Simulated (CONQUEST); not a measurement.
**Single-point calculation at one volume of an equation of state of Cu**

The run: single-point calculation at one volume of an equation of state of Cu (Fm-3m, 2 atoms in the cell). Method and program: Kohn-Sham DFT of a periodic cell, PBE, PseudoDojo NC PBE, no spin polarisation (CONQUEST 1.3).

The structure derives from an entry of the Crystallography Open Database. It belongs to a series of runs on one base structure; here: volume scaled by 1.02.

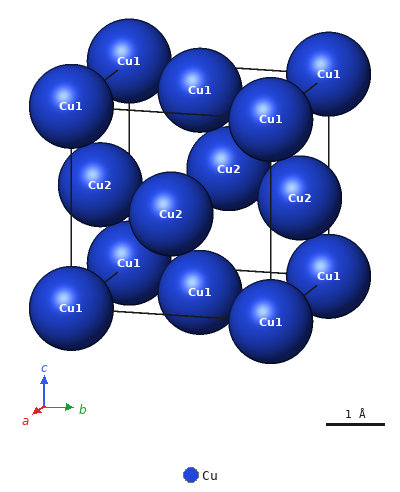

*The structure as given in the input (spheres-only view of the cell 2 times as large as that of the calculation, set on its symmetry axes, seen slightly off an axis; atoms are numbered from 1 in the order of the input).*

Input file:
```
IO.Title Cu
IO.Coordinates coords.dat
IO.FractionalAtomicCoords T
IO.Iprint 2
IO.Iprint_init 1
General.NumberOfSpecies 1
General.PseudopotentialType hamann
AtomMove.TypeOfRun static
AtomMove.FullStress T
Grid.PointsAlongX 32
Grid.PointsAlongY 32
Grid.PointsAlongZ 40
DM.SolutionMethod diagon
Diag.MPMesh T
Diag.GammaCentred T
Diag.MPMeshX 10
Diag.MPMeshY 10
Diag.MPMeshZ 7
Diag.kT 0.00183747
minE.SCTolerance 1e-6
SC.MaxIters 100
IO.AtomChargeOutput T
%block ChemicalSpeciesLabel
1 63.550 Cu
%endblock
```

Run on 1 thread of Intel Xeon (Granite Rapids), 16 GiB of memory available, shared host.

Launch command:
```bash
Conquest
```

The program's output:
```
Simulation cell dimensions:     4.8625 a0 x     4.8625 a0 x     6.8766 a0

      Atomic coordinates (a0)
         Atom         X         Y         Z  Species
            1    0.0000    0.0000    0.0000        1
            2    2.4312    2.4312    3.4383        1

         Monkhorst-Pack mesh:  10 x  10 x   7 gamma-centred
        This calculation includes non-local pseudopotentials,
         with a maximum core radius of      7.11619042

    Job title: Cu
    Job to be run: static calculation

    Ground state search:
      Support functions represented with PAO basis
      1:1 PAO to SF mapping
      Non-spin-polarised electrons
      Solving for the K matrix using diagonalisation
      Using Fermi-Dirac smearing

    Integration grid size:     32 x   32 x   40

    Integration grid spacing:  0.152 a0 x 0.152 a0 x 0.172 a0

    Number of species:  1
    --------------------------------------------------------
    |   #  mass (au)  Charge (e)  SF Rad (a0)  NSF  Label  |
    --------------------------------------------------------
    |   1     63.550      19.000        7.392   10  Cu     |
    --------------------------------------------------------
          SCF tolerance:                 0.00000100
          SCF iterations:               100

    The functional used will be GGA PBE96

           radial cut-off to be used is taken to be max PAO cut-off radius for this species:    7.116190

           greatest ang. mom. for making density from PAOs:  2
    Minimum blocs/proc is      640. Maximum blocs/proc is      640
    set_atom_dens: In set_atomic_density, electrons :      38.000000000000
 matrix_size & matrix_size_padH =           20          20

    Screened ion int: energy:    -327.711693791011 Ha

    new_SC_potl: Starting.  Tolerance:  0.10000E-05

    PulayMixSC: Starting Pulay mixing, A_up =  0.500 A_dn =  0.500
    PulayMixSC: Spin non-polarised calculation.
          Harris-Foulkes Energy            :      -379.104422448872640 Ha
          GroundState Energy (E-(1/2)TS)   :      -379.104541183007427 Ha
          Free Energy (E-TS)               :      -379.104659917142158 Ha
          DFT Total Energy                 :      -379.101245096314074 Ha
          Total number of electrons        :        38.000000000000007
    PulayMixSC: Pulay iteration     1 residual:              0.10342E-02
          Harris-Foulkes Energy            :      -379.102326980573423 Ha
          GroundState Energy (E-(1/2)TS)   :      -379.102438219708688 Ha
          Free Energy (E-TS)               :      -379.102549458843953 Ha
          DFT Total Energy                 :      -379.101977102758951 Ha
          Total number of electrons        :        38.000001339404591
    PulayMixSC: Pulay iteration     2 residual:              0.36931E-03
          Harris-Foulkes Energy            :      -379.102067646753824 Ha
          GroundState Energy (E-(1/2)TS)   :      -379.102176178971945 Ha
          Free Energy (E-TS)               :      -379.102284711190009 Ha
          DFT Total Energy                 :      -379.102066122969859 Ha
          Total number of electrons        :        38.000004113270343
    PulayMixSC: Pulay iteration     3 residual:              0.41364E-04
          Harris-Foulkes Energy            :      -379.102066072377283 Ha
          GroundState Energy (E-(1/2)TS)   :      -379.102174662120774 Ha
          Free Energy (E-TS)               :      -379.102283251864321 Ha
          DFT Total Energy                 :      -379.102066064679889 Ha
          Total number of electrons        :        38.000003429500829
    PulayMixSC: Pulay iteration     4 residual:              0.15484E-05
          Harris-Foulkes Energy            :      -379.102066268499755 Ha
          GroundState Energy (E-(1/2)TS)   :      -379.102174869027408 Ha
          Free Energy (E-TS)               :      -379.102283469555005 Ha
          DFT Total Energy                 :      -379.102066268473777 Ha
          Total number of electrons        :        38.000003220424475
    PulayMixSC: Pulay iteration     5 residual:              0.90381E-07
    PulayMixSC: Reached SCF tolerance of  0.90381E-07 after      5 iterations
      | Number of electrons      =        38.000003
      |* band energy as 2Tr[K.H] =       -54.003956802484112 Ha
      |  screened ion-ion energy =      -327.711693791011157 Ha
      |  Ha correction           =         0.949036788069996 Ha
      |  XC correction           =         1.664547031807740 Ha
      | GS Energy as E-(1/2)TS   =      -379.102174869027408 Ha
      | Free Energy as E-TS      =      -379.102283469555005 Ha
      |* Harris-Foulkes energy   =      -379.102066268499755 Ha
      |* DFT total energy        =      -379.102066268473777 Ha
      |  estimated accuracy      =        -0.000000000025977 Ha

    force: Forces on atoms (Ha/a0)
    force:  Atom   X              Y              Z
    force:     1  -0.0000000000  -0.0000000000  -0.0000000000
    force:     2  -0.0000000000   0.0000000000  -0.0000000000

    force: Maximum force :        0.00000000(Ha/a0) on atom         1 in z direction
    force: Force Residual:        0.00000000 Ha/a0
    force: Total stress:        -24.96469250     0.00000000     0.00000000 GPa
                             0.00000000   -24.96469250    -0.00000000
                             0.00000000    -0.00000000   -24.93975810
    force: Average pressure:     24.95638104 GPa

    force: Finished force
    get_E_and_F: Change in energy during last step of electronic optimisation: -0.19612E-06

    BIBLIOGRAPHY: Please consider citing the following references in the conquest.bib file

    CONQUEST:         Bowler2002pt, Miyazaki2004, Nakata2020
    Basis:            Bowler2019
    DM:               Bowler:2006xr
    Pseudopotentials: Hamann2013, Bowler2019
    XC functional:    Perdew1996
```

File coords.dat:
```
    4.8624919435     0.0000000000     0.0000000000
    0.0000000000     4.8624919435     0.0000000000
    0.0000000000     0.0000000000     6.8766020534
2
  0.0000000000   0.0000000000   0.0000000000 1 T T T
  0.5000000000   0.5000000000   0.5000000000 1 T T T
```

Summary:

- outcome: converged
- space group (tolerance 0.01 Å): Fm-3m (225)
- electrons treated: 38
- free energy: −10315.8987 eV
- Fermi energy: −2.535 eV
- gap on the k-point mesh: none (metallic)
- pressure: 24.96 GPa
- largest force (length of the vector): under 0.001 eV/Å
- wall time: 23 s
- peak memory: 0.35 GiB

Notes:

Points of doubt noted for this run: small atomic basis. The cell is under a pressure of 25 GPa at this level, so it is not at its volume of zero pressure.
